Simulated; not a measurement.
A series of calculations on YPb$_{3}$

Part 1: Relaxation

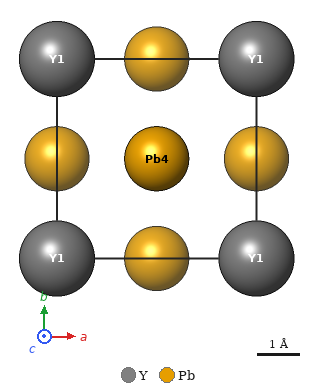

Starting structure of crystalline YPb3 (set up in Pm-3m). Style: spheres-only. Shown: the cell of the calculation, along the c axis.

Method: DFT r2SCAN, scalar-relativistic, plane waves, PAW.

The input:
```yaml
crystal:
  lattice:
    - [4.823, 0.0, 0.0]
    - [0.0, 4.823, 0.0]
    - [0.0, 0.0, 4.823]
  atoms:
    - { symbol: "Y", position: [0.0, 0.0, 0.0] }
    - { symbol: Pb, position: [0.0, 0.5, 0.5] }
    - { symbol: Pb, position: [0.5, 0.0, 0.5] }
    - { symbol: Pb, position: [0.5, 0.5, 0.0] }
basis:
  ecutwfc: 500
kpoints:
  mp_grid: { grid: [10, 10, 10] }
hamiltonian:
  xc: r2scan
scf:
  occupations: { method: gaussian, width: 0.1 }
output:
  forces: true
  stress: true
  eigenvalues: true
  write_density: true
  write_potential: true
  elf: true
  volumetric_format: npy
relax:
  adjacent_minimum: "off"
  f_tol: 0.005
  max_steps: 80
  cell: { stress_tol: 0.05 }
```

Launched with:
```bash
dft run input.yaml --threads 1 --pin off --max-ram 2560MiB --backend cpu --events-out ev --progress --plain --runs-dir out
```

Predict the outcome.

Answer. The atoms keep their places relative to the cell (all moves are under 0.005 Å). Cell: a = b = c 4.823 → 4.861 Å (+0.8 %). Volume +2.4 %. Some distances before and after: Y1–Pb2 3.410 → 3.437 Å, Pb2–Pb3 3.410 → 3.437 Å. The space group stays Pm-3m (No. 221). After 2 accepted moves (3 points after the start) the energy has fallen by 10.7 meV per cell of the calculation. All forces vanish by symmetry, so only the cell relaxes. The pressure goes from 1.33 to −0.02 GPa. At 1 point the geometry stayed and the basis and grid were re-selected for the new cell (energy shift of 0.2 meV per cell of the calculation at most each time).

Step by step:

```tsv
step	E − E(0), meV/atom	pressure, GPa	volume, Å³/atom	note
0	0.00	1.33	28.047	
1	-2.00	-0.60	29.028	
2	-2.63	-0.03	28.717	
3	-2.67	-0.02	28.717	same geometry, new basis
```

Part 2: Relaxation

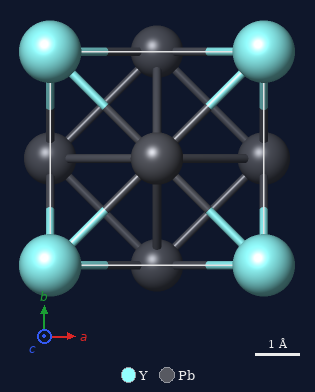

Crystalline YPb3 (set up in P4/mmm), before the relaxation. The picture is a ball-and-stick view of the cell of the calculation, seen along the c axis.

Case: uniaxial strain along c of -2.0 %; a, b and atoms relaxed.

All numbers below come from DFT r2SCAN, scalar-relativistic, plane waves, PAW.

Input file:
```yaml
crystal:
  lattice:
    - [4.8853846523, 0.0, 0.0]
    - [0.0, 4.8853846523, 0.0]
    - [0.0, 0.0, 4.7638576709]
  atoms:
    - { symbol: "Y", position: [0.0, 0.0, 0.0] }
    - { symbol: Pb, position: [0.0, 0.5, 0.5] }
    - { symbol: Pb, position: [0.5, 0.0, 0.5] }
    - { symbol: Pb, position: [0.5, 0.5, 0.0] }
basis:
  ecutwfc: 500
kpoints:
  mp_grid: { grid: [12, 12, 12] }
hamiltonian:
  xc: r2scan
scf:
  occupations: { method: gaussian, width: 0.1 }
output:
  forces: true
  stress: true
  eigenvalues: true
relax:
  adjacent_minimum: "off"
  f_tol: 0.008
  max_steps: 40
  cell: { stress_tol: 0.015, fix: [c, angles] }
```

Launched with:
```bash
dft run input.yaml --threads 1 --pin off --max-ram 2560MiB --backend cpu --events-out ev --progress --plain --runs-dir out
```

> Predict the outcome.

The atoms keep their places relative to the cell (all moves are under 0.005 Å). The drawn cell changes as follows: a = b 4.885 → 4.910 Å (+0.5 %), c unchanged at 4.764 Å; the volume changes by +1.0 %. Among the contacts that change: Y1–Pb4 3.454 → 3.472 Å, Pb2–Pb3 3.454 → 3.472 Å, Pb2–Pb4 3.412 → 3.421 Å, Y1–Pb2 3.412 → 3.421 Å. The energy falls by 2.0 meV per cell of the calculation in 2 accepted moves (3 points after the start). All forces vanish by symmetry, so only the cell relaxes. The pressure goes from 0.57 to 0.02 GPa. At 1 point the geometry stayed and the basis and grid were re-selected for the new cell (energy shift of 0.1 meV per cell of the calculation at most each time). The run took 4.9 min on 1 thread of Intel(R) Xeon(R) Platinum 8259CL CPU @ 2.50GHz (Skylake/Cascade Lake) (shared host), peak memory 1.1 GiB.

History of the run:

```tsv
step	E − E(0), meV/atom	pressure, GPa	volume, Å³/atom	note
0	0.00	0.57	28.425	
1	-0.47	-0.06	28.753	
2	-0.48	0.02	28.712	
3	-0.50	0.02	28.712	same geometry, new basis
```

Part 3: A change

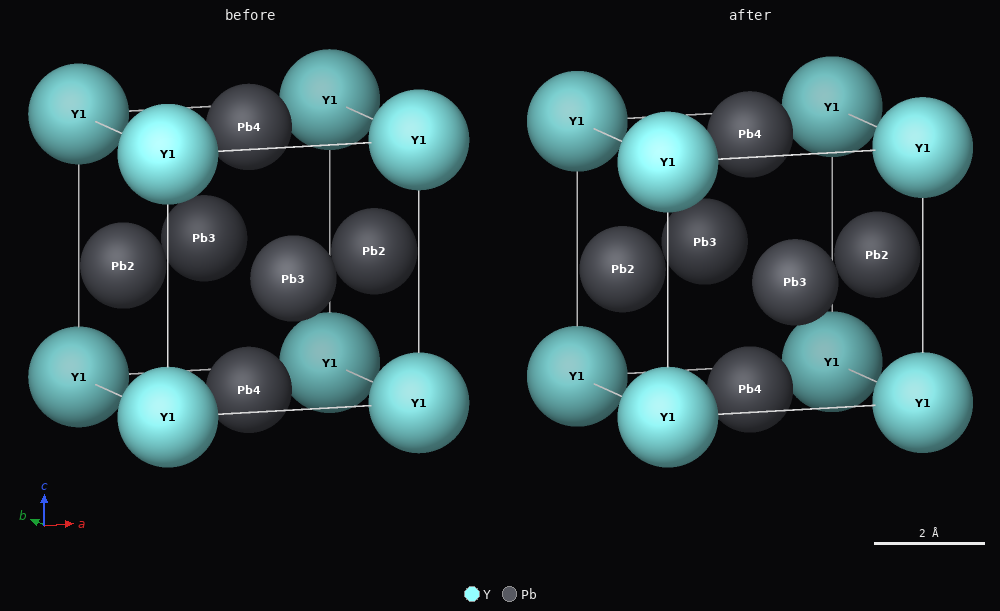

Left: solid YPb3 (set up in Pm-3m). Right: the same structure after one change, at the same scale. The picture is a spheres-only view of the cell of the calculation, seen slightly off an axis.

Level of theory: DFT r2SCAN, scalar-relativistic, plane waves, PAW. Settings: plane-wave cutoff 500 eV; k-point mesh 12 × 12 × 12; occupations gaussian; smearing width 0.1 eV; no spin polarisation.

Which change leads from the left to the right?

Answer. Uniaxial strain along c, −3.0 %, is applied. The a and b axes and the atoms are relaxed.

How do the computed properties respond?

Answer. Cell: a = b 4.861 → 4.934 Å (+1.5 %), c 4.861 → 4.715 Å (−3.0 %). Volume −0.1 %. No atom moves by more than 0.005 Å relative to the cell. Among the bonded contacts that change: Pb–Y 3.437 → 3.413 to 3.489 Å, Pb–Pb 3.437 → 3.413 to 3.489 Å. The space group (tolerance 0.01 Å) goes from Pm-3m (No. 221) to P4/mmm (No. 123). The energy changes by less than 1 meV per atom.
